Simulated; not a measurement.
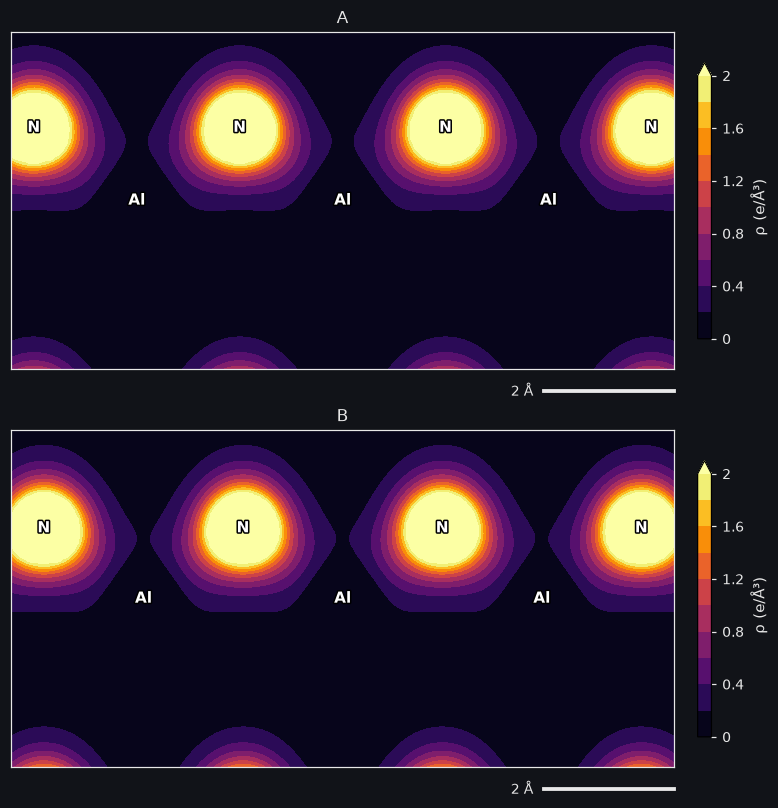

AlN. The valence electron density of two cells that differ in size, on the (101̄) plane of each (indices in the axes of the calculation cell), at one length scale and on one colour scale: A has 11.0 Å³ an atom and B 10.0.

Level of theory: Kohn-Sham DFT of a periodic cell, PBE, built-in PAW large core.

In a PAW calculation such maps are meaningful between the atoms, not at the nuclei.

**What does the compression do to the bonding and the properties?**

From the larger cell to the smaller, the shortest Al–N contact goes from 1.93 to 1.87 Å, and the density at its midpoint from 0.64 to 0.71 e/Å³; the pressure goes from −6 to 14 GPa; the Kohn–Sham gap goes from 3.3 eV to 3.3 eV.

Of two timed runs behind this (PBE single point; inputs of 2 atoms), the shorter took 0.68 s of wall time and the longer 0.71 s, on 2 threads of Intel Xeon at 2.6 GHz (Ice Lake). The hosts were shared with other jobs. The program was a development build.
